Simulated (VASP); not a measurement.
The compound is Nb₂N (space group P-3m1, No. 164), taken as a cell listed in the Materials Project, as set up for an electronic-structure calculation.

```
Nb N
1.0
     3.15742    0.00000    0.00000
    -1.57871    2.73441    0.00000
     0.00000    0.00000    4.85669
Nb N
2 1
Cartesian
  0.0000 1.8229 3.6308
  1.5787 0.9115 1.2259
  0.0000 0.0000 2.4283
```

Describe how the polyhedra about Nb are linked (bonds: N–Nb below 2.5 Å).

Nb: NbN3 trigonal pyramid, sharing corners with nine neighbours and edges with three neighbours.

They form layers of corner- and edge-sharing trigonal pyramids parallel to (001).

Centre to centre across a shared corner: 3.16 to 4.37 Å; across a shared edge: 3.02 Å.

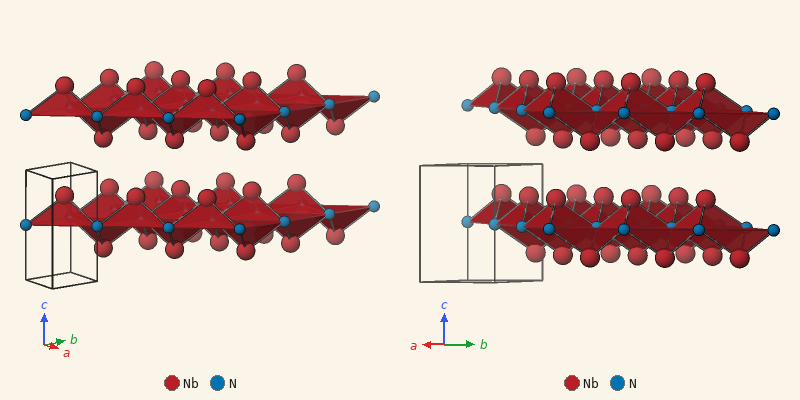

Polyhedra are drawn about Nb (bonds: N–Nb below 2.5 Å); other atoms are plain spheres. Two views of the same piece.

The PBE single point behind this (3 atoms in its input) took 37 s on one MPI rank of Intel Xeon 6975P-C (Granite Rapids). The command was `mpirun -np 1 vasp_std > vasp.out`. The host was shared, so the time is rough.
